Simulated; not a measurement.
## SrMnSbF (space group P4/nmm, No. 129): the states at the Fermi level

```yaml
crystal:
  lattice:
    - [4.45188, 0.00000, 0.00000]
    - [0.00000, 4.45188, 0.00000]
    - [0.00000, 0.00000, 9.60360]
  atoms:
    - { symbol: Sr, position: [0.00000, 0.50000, 0.86705] }
    - { symbol: Sr, position: [0.50000, 0.00000, 0.13295] }
    - { symbol: Mn, position: [0.50000, 0.50000, 0.50000] }
    - { symbol: Mn, position: [0.00000, 0.00000, 0.50000] }
    - { symbol: Sb, position: [0.00000, 0.50000, 0.31246] }
    - { symbol: Sb, position: [0.50000, 0.00000, 0.68754] }
    - { symbol: F, position: [0.50000, 0.50000, 0.00000] }
    - { symbol: F, position: [0.00000, 0.00000, 0.00000] }
```

Method: DFT PBE, scalar-relativistic, plane waves, PAW; levels and slopes on a dense k mesh at the converged density. Collinear spin polarisation. k mesh for the levels: 24×24×12. Unrelaxed database geometry (residual pressure −3 GPa, largest force 0.8 eV/Å). The cell comes from a database of computed structures, not from a measurement.

### 1. The sheets

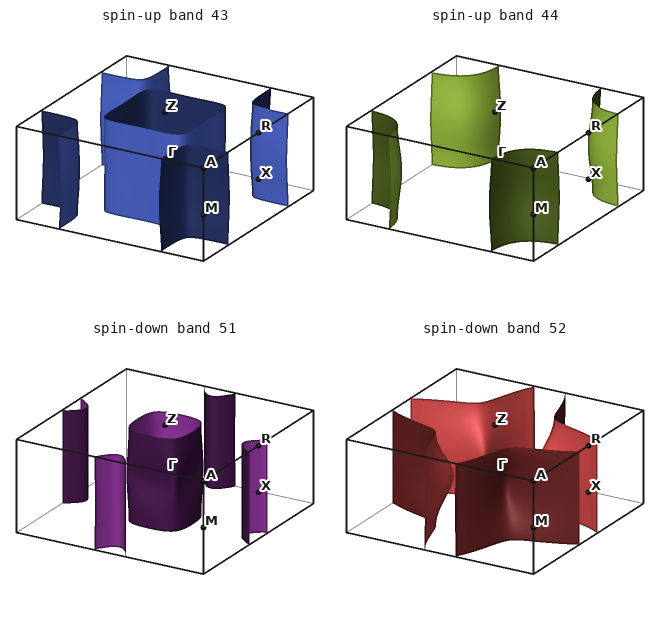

Fermi surface of this crystal. Each panel holds one band. The brighter face of a sheet looks towards empty states.

Describe the Fermi surface sheet by sheet.

Answer. Four bands cross the Fermi level; this is a quasi-two-dimensional metal.

Spin-up band 43: two open electron tubes parallel to Γ–Z.
Spin-up band 44: one open electron tube parallel to Γ–Z.
Spin-down band 51: three open hole tubes parallel to Γ–Z.
Spin-down band 52: one open electron tube parallel to Γ–Z.
The shape of the surface of spin-up band 43 changes its kind within 0.04 eV of this level, so small parts may appear, vanish, join or separate.

What does the calculation give for N(E_F) and the Drude plasma frequency?

Answer. The density of states at the Fermi level is 5.0 states/eV per primitive cell. The intraband plasma frequencies along the cartesian axes x, y and z of the cell as given are 2.7, 2.7 and 0.39 eV.

### 2. The two spins

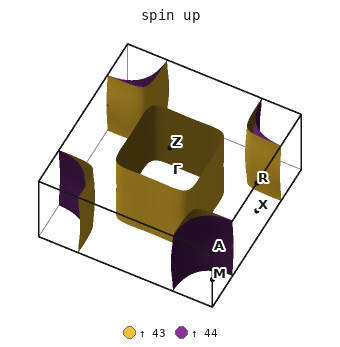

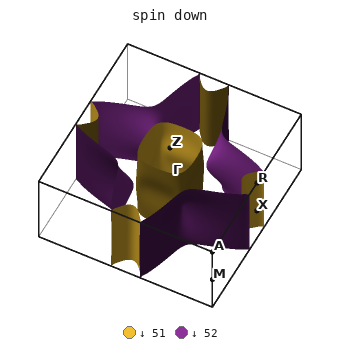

Spin-resolved Fermi surfaces of this crystal; the net moment is 8.8 μB per cell, and spin down is the majority channel.

How do the two spin channels differ at the Fermi level?

Answer. Spin up has two and spin down two bands crossing, with 4.0 and 0.98 states/eV per cell, so (N↑ − N↓)/(N↑ + N↓) = 0.61.

### 3. Cuts and bands

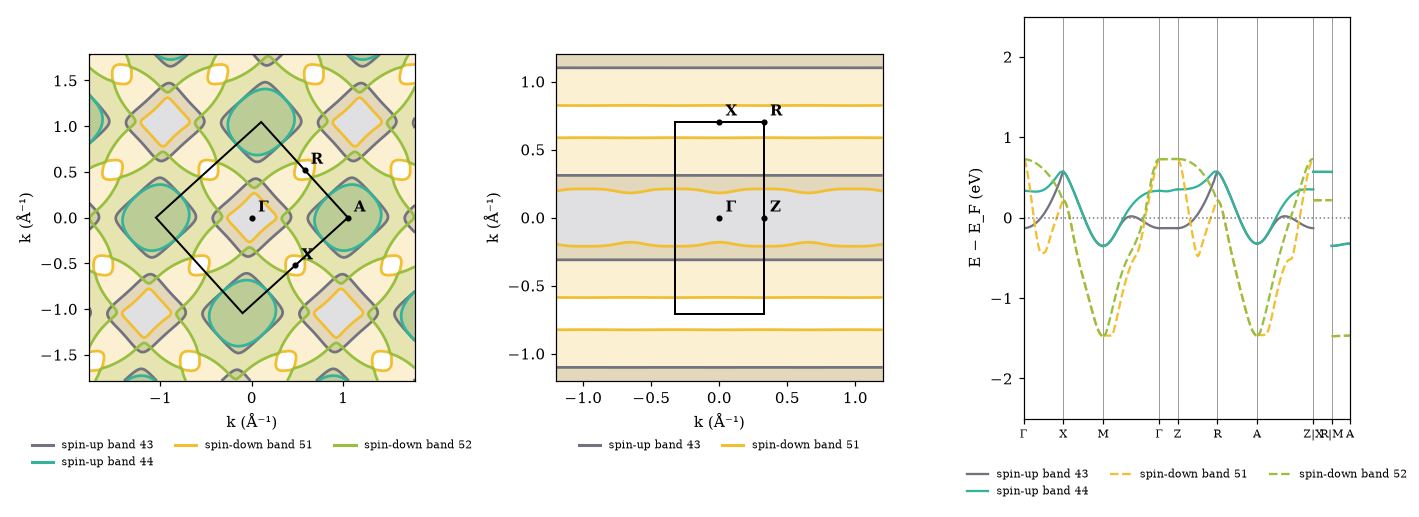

This crystal: cuts through the Fermi surface in the plane through Γ, A and R and the plane through Γ, Z and R, filled states shaded, and the bands that cross the Fermi level.

Give each band's level at the labelled points, in eV from the Fermi level.

Answer.
| band | Γ | Z | M | A | R | X |
| --- | --- | --- | --- | --- | --- | --- |
| spin-up band 43 | −0.13 | −0.13 | −0.35 | −0.32 | +0.57 | +0.57 |
| spin-up band 44 | +0.33 | +0.35 | −0.35 | −0.32 | +0.57 | +0.57 |
| spin-down band 51 | +0.73 | +0.73 | −1.47 | −1.47 | +0.22 | +0.21 |
| spin-down band 52 | +0.73 | +0.73 | −1.47 | −1.47 | +0.22 | +0.21 |

Negative values are filled states.

### 4. Nesting

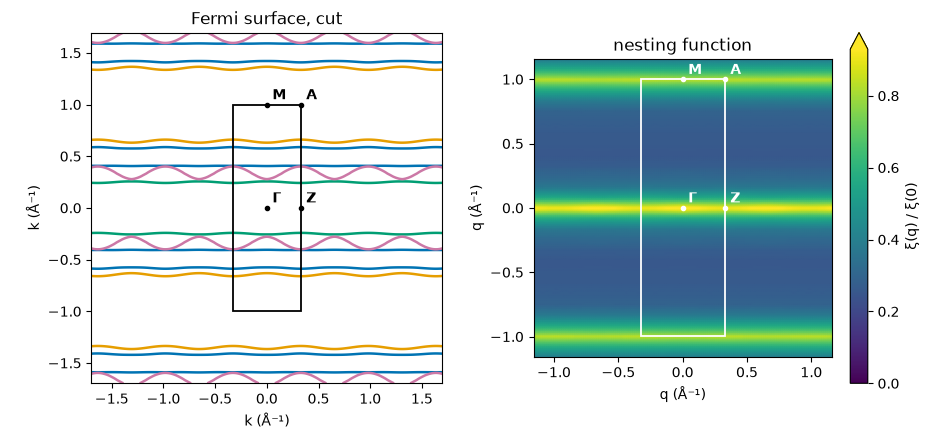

This crystal: a cut of the Fermi surface and the nesting function ξ(q) = Σ δ(ε_k) δ(ε_k+q) over all sheets (each δ a Gaussian as wide as the level changes between mesh points, at least 0.03 eV; heights depend on it), both in the plane through Γ, Z and M.

Where is the strongest nesting away from q = 0?

Answer. The highest maximum lies at A, at q = (−0.50, −0.50, −0.50) in units of the primitive reciprocal vectors. It reaches 0.84 of the value at q = 0, against a mean of 0.38. A peak of ξ alone doesn't prove an instability there.

### 5. Weight on the atoms

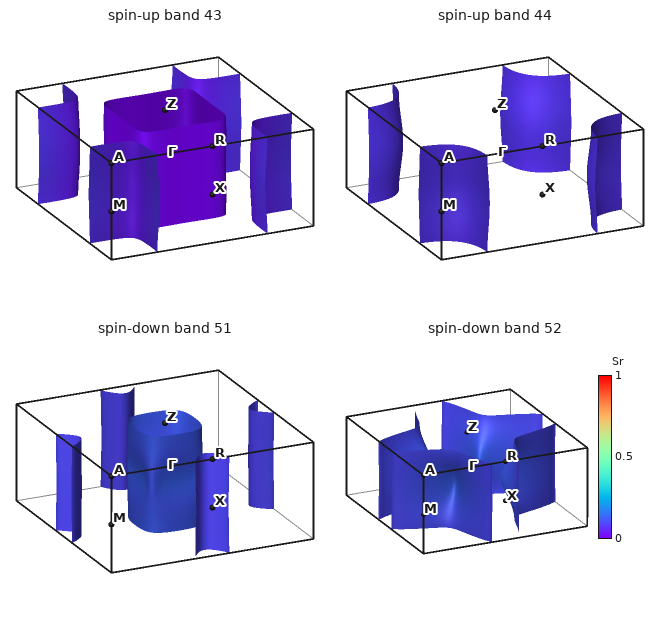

Fermi surface of this crystal, coloured by the weight of the states on Sr (Voronoi cells).

On which elements do the states at the Fermi level lie?

Answer. Spin-up band 43: Mn (92 %); Sr holds 3 %. Spin-up band 44: Mn (82 %) and Sb (10 %); Sr holds 7 %. Spin-down band 51: Sb (52 %), Mn (34 %) and Sr (10 %). Spin-down band 52: Sb (51 %), Mn (34 %) and Sr (11 %).

No Hubbard term was used, so a compound that is really a magnetic or Mott insulator can come out metallic. Another magnetic order may lie lower. The run ends with a net moment of 8.8 μB a cell, the order reached from its starting moments, not necessarily the lowest. Spin-orbit coupling is left out; with Sr and Sb it can split, shift or remove sheets. This solution isn't shown to be the electronic ground state. Necks and pockets thinner than about two mesh steps aren't resolved, so separate pockets may in truth be joined.

The run (self-consistency and the dense mesh) took 14 min on 2 threads of Arm Neoverse N1, with other jobs on the host, peak memory 4.8 GiB.
